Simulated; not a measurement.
Structure data:

```cif
data_structure
_symmetry_space_group_name_H-M 'P 1'
_symmetry_Int_Tables_number 1
_cell_length_a 2.7217
_cell_length_b 2.7217
_cell_length_c 3.7000
_cell_angle_alpha 90.000
_cell_angle_beta 89.714
_cell_angle_gamma 90.000
_cell_volume 27.41
loop_
_atom_site_label
_atom_site_type_symbol
_atom_site_fract_x
_atom_site_fract_y
_atom_site_fract_z
_atom_site_occupancy
Fe1 Fe 0.50000 0.50000 0.50000 1
Pt1 Pt 0.00000 0.00000 0.00000 1
```

### What would you see if this were drawn?

The solid is FePt. Strictly the space group is P2/m (No. 10, within 0.01 Å). It is a distorted form of a primitive tetragonal structure, space group P4/mmm (No. 123) within 0.25 Å: CuAu (L1₀) type. It has 2 atoms to the cell (1 Fe, 1 Pt). The neighbours of Fe are eight Pt and four Fe in a cuboctahedral arrangement (2.66 to 2.67 Å to Pt, 2.72 Å to Fe). Pt is coordinated by eight Fe and four Pt in a cuboctahedral arrangement (2.66 to 2.67 Å to Fe, 2.72 Å to Pt). The bonds build a three-dimensional framework.

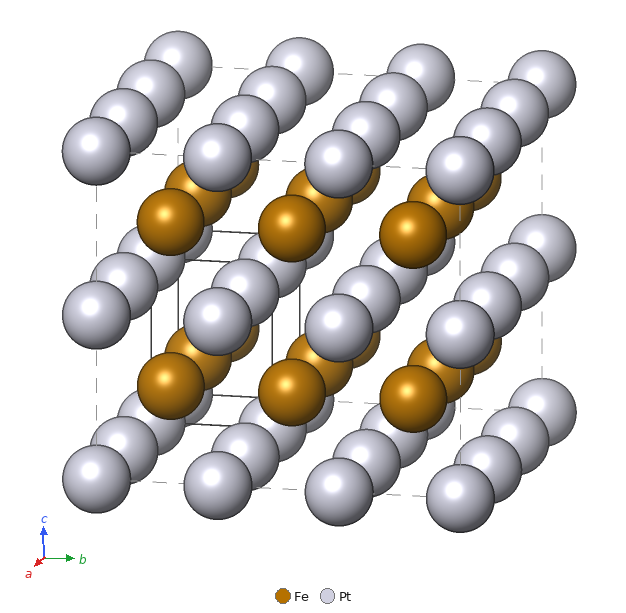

Spheres-only drawing of the structure, looking slightly off an axis. Shown are 3×3×2 repeats of the unit cell, one of them outlined in solid lines.

Origin of the cell: a structure as deposited in the Crystallography Open Database. The cell was then strained or its atoms displaced on purpose. It went into a calculation with the program.

At this level of theory the run's own cell isn't at rest (stretched, at -5 GPa), so its distances can differ from those at equilibrium, the more so the softer the solid.

Run time: the PBEsol single point behind this (2 atoms in its input) took 79 s of wall time on one thread of Intel Xeon 6975P-C (Granite Rapids), with a peak memory of 1.3 GiB. The command was `dft run input.yaml --threads 1 --pin off --max-ram 2560MiB --backend cpu --events-out ev --progress --plain --runs-dir out`. The host was shared, and the program was a development build.
